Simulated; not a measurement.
System: a (001) slab cut from BW (I4_1/amd), ended by B planes, 16 atoms in the cell.

```
B W
1.0
     3.14245    0.00000    0.00000
     0.00000    3.14245    0.00000
     0.00000    0.00000   30.93104
B W
8 8
Direct
  0.00000 0.50000 0.24981
  0.50000 0.00000 0.34506
  0.00000 0.00000 0.37999
  0.50000 0.50000 0.48305
  0.50000 0.00000 0.51695
  0.00000 0.50000 0.62001
  0.50000 0.50000 0.65494
  0.00000 0.00000 0.75019
  0.50000 0.00000 0.26411
  0.00000 0.50000 0.32378
  0.50000 0.50000 0.40216
  0.00000 0.00000 0.46049
  0.00000 0.50000 0.53951
  0.50000 0.00000 0.59784
  0.00000 0.00000 0.67622
  0.50000 0.50000 0.73589
```

Method: DFT PBE, spin-orbit coupling, plane waves, PAW, 11×11×1 k mesh, 420 eV cutoff, Gaussian smearing of 0.1 eV.

What does the potential across the slab give for the work function?

The work function is 4.62 eV, the same on both faces. The two vacuum levels agree, so the slab has no net dipole along its normal. The outermost atoms are 15.5 Å apart, which leaves 15.5 Å of vacuum in a cell 30.9 Å high.

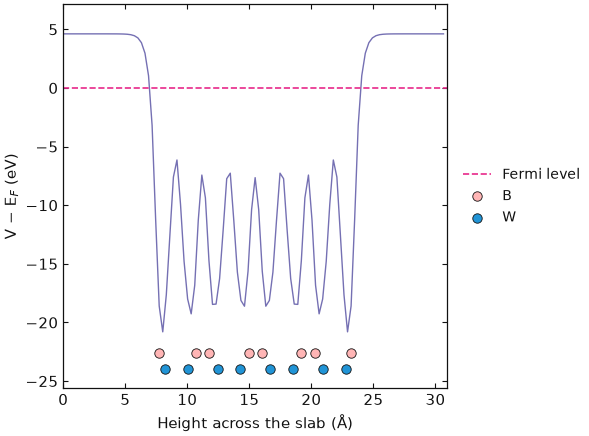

Plane-averaged electrostatic potential energy of an electron across the slab; circles at the bottom mark the heights of the atoms.

Run time: the PBE single point with spin-orbit coupling behind this (16 atoms in its input) took 11 min on 4 threads of AMD EPYC 7B13 (Zen 3), with a peak memory of 6.4 GiB. Command: `dft run input.yaml --threads 4 --pin off --max-ram 10240MiB --backend cpu --events-out ev --progress --plain --runs-dir out`. The host was shared, and the program was a development build.
